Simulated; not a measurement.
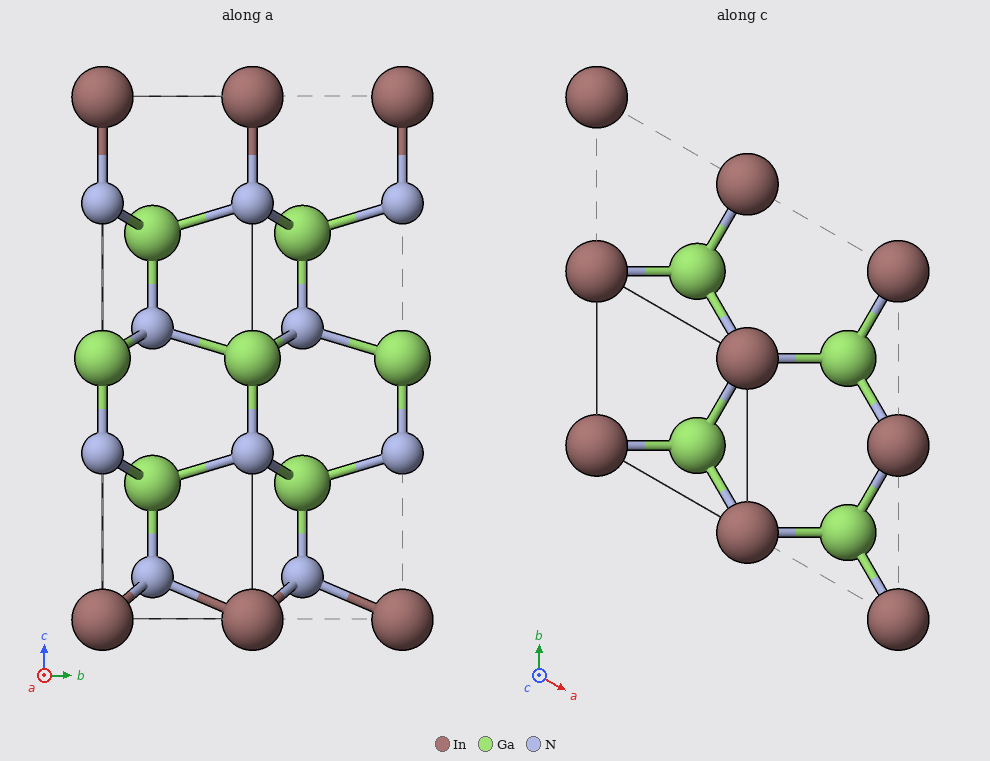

An orthographic ball-and-stick view of the structure, along the a axis and along the c axis. A block of 2×2×1 cells is shown, with one conventional unit cell in solid outline.

InGa$_{3}$N$_{4}$, space group P3m1 (No. 156), a = 3.27 Å, b = 3.27 Å, c = 9.86 Å, α = 90.00°, β = 90.00°, γ = 120.00°.

Run with DFT r2SCAN, scalar-relativistic, plane waves, PAW and these settings: a basis cut at 500 eV, a 12×12×4 k-point mesh, Gaussian smearing of 0.05 eV, no spin polarisation.

> Metal or not?

A semiconductor at this level, with a gap of 1.71 eV on the k-mesh (the true edges may lie between mesh points, so the gap can be somewhat smaller).

> What is the pressure at this volume?

The computed pressure is 20.9 GPa (compressed: it would expand). The stress isn't hydrostatic: its largest component is 49.0 GPa in size.

It derives from a structure listed in the Materials Project. The cell was then strained or its atoms displaced on purpose. The program was used for an electronic-structure calculation on it.

At this level of theory the run's own cell isn't at rest (compressed, at 21 GPa and forces up to 2.1 eV/Å), so its distances can differ from those at equilibrium, the more so the softer the solid.

The r2SCAN single point behind this (8 atoms in its input) took 53 s on 2 threads of Intel Xeon at 2.5 GHz (Skylake/Cascade Lake), with a peak memory of 0.67 GiB. Command: `dft run input.yaml --threads 2 --pin off --max-ram 5120MiB --backend cpu --events-out ev --progress --plain --runs-dir out`. The host was shared with other jobs. The program was a development build.
